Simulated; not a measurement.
Input

```
crystal:
  lattice:
    - [2.0540507689, 1.1859067643, 6.7216467682]
    - [-2.0540507689, 1.1859067643, 6.7216467682]
    - [0.0, -2.3718135287, 6.7216467682]
  atoms:
    - { symbol: In, position: [0.499753, 0.499753, 0.499753] }
    - { symbol: Ga, position: [0.999781, 0.999781, 0.999781] }
    - { symbol: P, position: [0.370042, 0.370042, 0.370042] }
    - { symbol: P, position: [0.880425, 0.880425, 0.880425] }
hamiltonian:
  xc: lda
  pseudopotentials: { kind: paw }
kpoints:
  mp_grid: { grid: [8, 8, 8] }
scf:
  occupations: { method: fermi_dirac, width: 0.05 }
output:
  forces: true
  stress: true
  eigenvalues: true
  write_density: true
  write_potential: true
  elf: true
  volumetric_format: npy
```

Run with:

```sh
dft run input.yaml --threads 2 --pin off --max-ram 5632MiB --backend cpu --events-out ev --progress --plain --runs-dir out
```

Below, planes, directions and counts refer to the conventional cell (a = 4.11 Å, b = 4.11 Å, c = 20.16 Å, α = 90.00°, β = 90.00°, γ = 120.00°).

Space group R3m; a cell that goes back to a database of computed crystals (as listed there, or changed since), not necessarily the ambient phase; computed pressure about −6 GPa in this cell.

All numbers below come from an electronic-structure code, Kohn-Sham DFT of a periodic cell, LDA, built-in PAW.

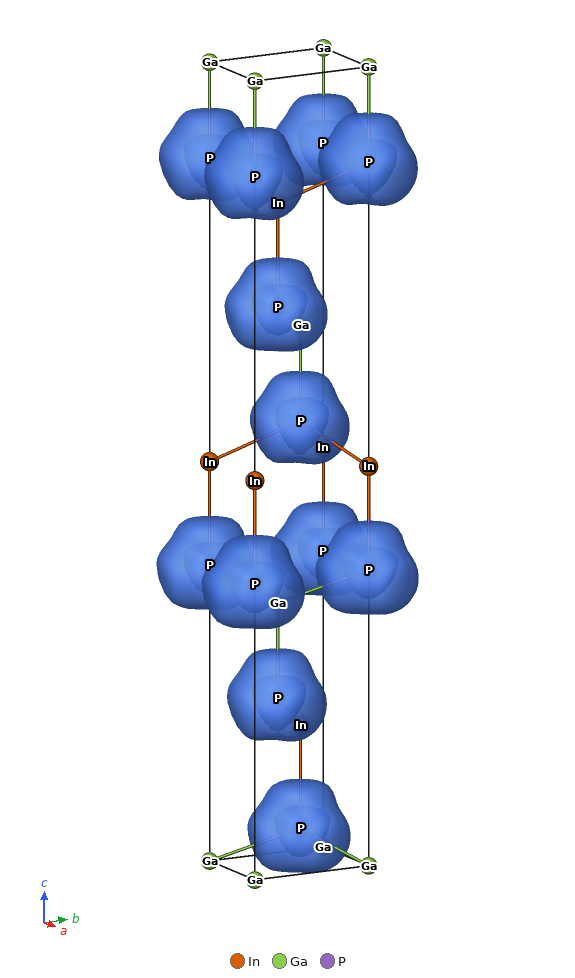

InGaP2. Isosurface of the ELF at 0.7 (blue), seen slightly off an axis. Core shells and regions of very low density are left out. Sticks mark near contacts.

Core electrons are frozen (PAW), and the valence fields are smoothed inside the atomic spheres.

Q: Identify the bonds, lone pairs and shells in this picture.

A: The ELF exceeds this value in six regions on P in which the atom's valence shell and bonds are merged, counted in one cell of 12 atoms. Regions shared between cells count once.

Values along some short contacts:
Ga–P (2.41 Å): the ELF peaks at about 0.90 in the valence shell of P, 0.8 Å from its nucleus, and is about 0.75 at the midpoint. In–P (2.56 Å): the ELF peaks at about 0.90 in the valence shell of P, 0.8 Å from its nucleus, and is about 0.55 at the midpoint.
